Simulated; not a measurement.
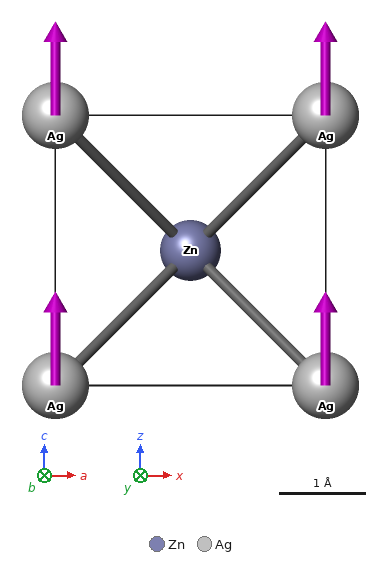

A crystal of ZnAg (Pm-3m): the whole Ag sublattice is shifted rigidly, along Cartesian [0 0 1], all else fixed. The picture shows the reference cell. The purple arrows give the direction of positive displacement. Style: ball-and-stick. Shown: the cell of the calculation, along the b axis.

Computed with an electronic-structure code, DFT PBEsol, scalar-relativistic, plane waves, PAW. (plane-wave cutoff 420 eV; k-point mesh 16 × 16 × 16; occupations gaussian; smearing width 0.15 eV; no spin polarisation). Energies (free energies at the smearing named) are counted from the cell as listed in its source, which wasn't relaxed.

```
Zn Ag
1.0
     3.15600    0.00000    0.00000
     0.00000    3.15600    0.00000
     0.00000    0.00000    3.15600
Zn Ag
1 1
Direct
  0.50000 0.50000 0.50000
  0.00000 0.00000 0.00000
```

### Give the energy at each point (the displacement: −0.1000, −0.0750, −0.0500, −0.0250, 0.0000, 0.0125, 0.0250, 0.0375, 0.0500, 0.0625, 0.0750, 0.0875, 0.1000 Å).

```csv
displacement (Å),ΔE (meV/cell)
−0.1000,16.1
−0.0750,9.0
−0.0500,4.0
−0.0250,1.0
0.0000,0.0
0.0125,0.3
0.0250,1.0
0.0375,2.3
0.0500,4.0
0.0625,6.3
0.0750,9.0
0.0875,12.3
0.1000,16.1
```

Points that are alike by symmetry were computed once.

The lowest computed point lies at the displacement 0.00 Å (0.0 meV/cell). The curvature at zero is about 3.2 eV/Å² per cell. The well is symmetric. At the highest point the shortest interatomic distance is 2.68 Å, against 2.73 Å in the reference. The distortion takes the space group from Pm-3m to P4mm.

As a plot (hollow markers are points alike by symmetry):

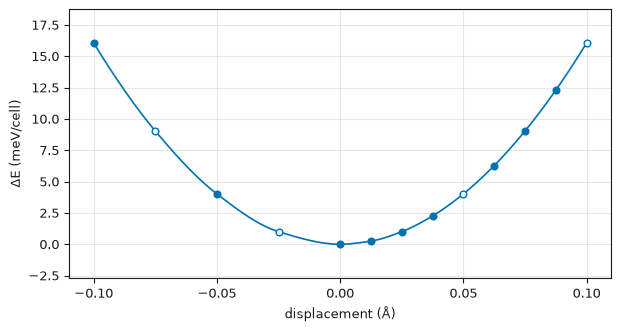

Cost: 9 of the runs behind this (PBEsol single point; inputs of 2 atoms) needed 7.4 to 38 s of wall time each (median 27 s), on one thread of Arm Neoverse V1 or Arm Neoverse V2. Launch command: `dft run input.yaml --threads 1 --pin off --max-ram 2560MiB --backend cpu --events-out ev --progress --plain --runs-dir out`. The hosts were shared, and the program was a development build.
